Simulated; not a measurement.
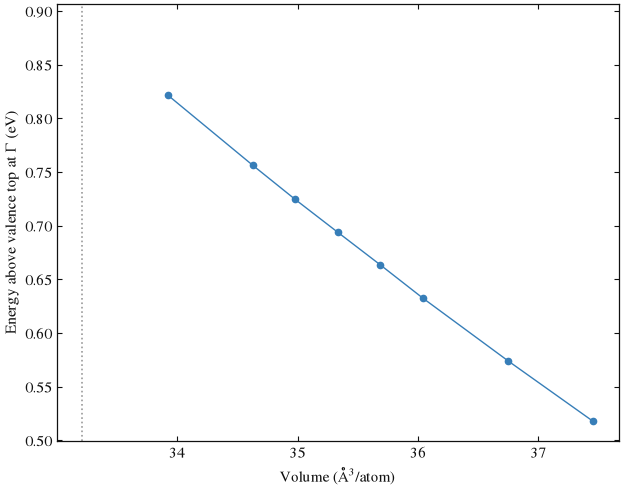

Lowest conduction level at Γ, counted from the valence-band top at Γ. One run is left out (dotted line).

System: wurtzite CdTe, space group P6_3mc, 4 atoms in the cell. The cell is scaled at fixed shape and fractional positions. At 35.33 Å³/atom, a = 4.633 Å, c = 7.602 Å (hexagonal axes). Level of theory: PBE, built-in PAW set, no spin polarisation, no spin-orbit coupling, 8×8×4 k mesh, 420 eV cutoff, Fermi-Dirac smearing of 0.01 eV.

```
       volume  Γ (eV)  pressure (GPa)
33.92 Å³/atom    0.82             2.7
34.63 Å³/atom    0.76             1.8
34.98 Å³/atom    0.72             1.4
35.33 Å³/atom    0.69             1.0
35.69 Å³/atom    0.66             0.6
36.04 Å³/atom    0.63             0.2
36.75 Å³/atom    0.57            −0.4
37.45 Å³/atom    0.52            −1.0
```

What does the missing run, at 33.21 Å³/atom, give?

Answer. A fit through the other points against the logarithm of the volume gives 0.88 eV at Γ (a straight line). The run itself gives 0.89 eV, within 0.01 eV of the estimate.

What is the deformation potential dE/d ln V?

Answer. A straight line against ln V has a slope of −3.1 eV at Γ.

Spin-orbit coupling is left out, which matters for Te. LDA, GGA and most meta-GGA functionals understate gaps. The usual form of CdTe is zincblende.

Timing: 9 timed runs behind this (inputs of 4 atoms) took 9 to 64 s of wall time each (median 18 s), on one thread of various Arm Neoverse and Intel Xeon processors. Launch command: `dft run input.yaml --threads 1 --pin off --max-ram 4096MiB --backend cpu --events-out ev --progress --plain --runs-dir out`. The hosts were shared, so the times are rough. The program was a development build.
